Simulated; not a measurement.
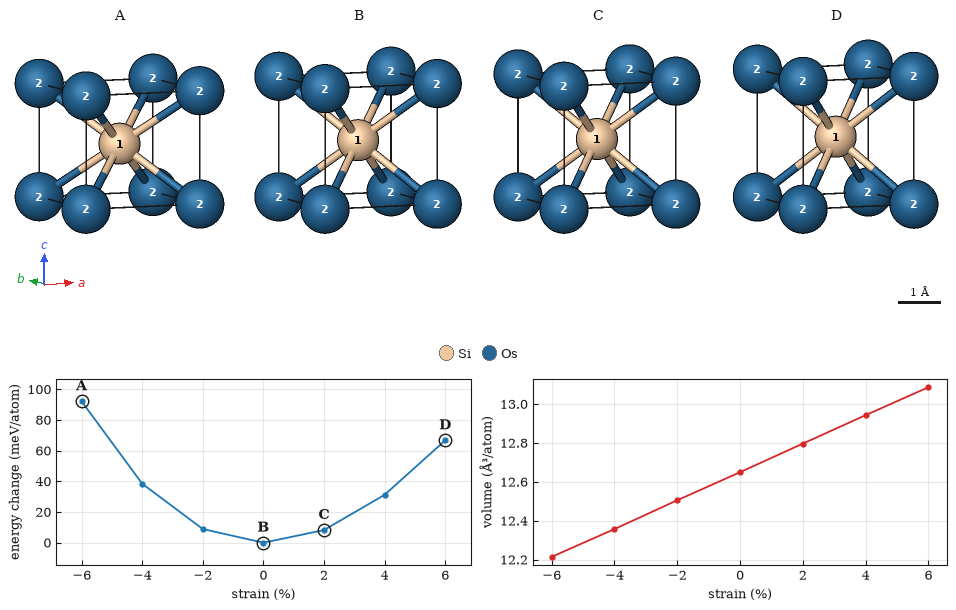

Members of a series of calculations on solid SiOs (set up in Pm-3m), marked on the first curve. The picture is a ball-and-stick view of the cell of the calculation, seen slightly off an axis.

Level of theory: DFT r2SCAN, scalar-relativistic, plane waves, PAW. Set-up: plane-wave cutoff 500 eV; k-point mesh 14 × 14 × 14; occupations gaussian; smearing width 0.1 eV; no spin polarisation.

**Which kind of strain is it, and how does the structure respond?**

Uniaxial strain along c; a, b and atoms relaxed. A (strain −6.0 %): energy change 92.1 meV/atom, volume 12.21 Å³ per atom. B (strain 0.0 %): energy change 0.0 meV/atom, volume 12.65 Å³ per atom. C (strain 2.0 %): energy change 8.2 meV/atom, volume 12.80 Å³ per atom. D (strain 6.0 %): energy change 66.7 meV/atom, volume 13.09 Å³ per atom. The rest compares A with D. The drawn cell changes as follows: a = b 2.975 → 2.900 Å (−2.5 %), c 2.760 → 3.112 Å (+12.8 %); the volume changes by +7.1 %. Among the bonded contacts that change: Os–Si 2.516 → 2.574 Å.

Wall times with 2 atoms in the input, where recorded: r2SCAN single point, 6.6 s; r2SCAN cell relaxation (6 runs), 35 to 38 s each. They ran on one thread (processor not recorded). The times give a sense of scale, and aren't a controlled comparison. The program was a development build.
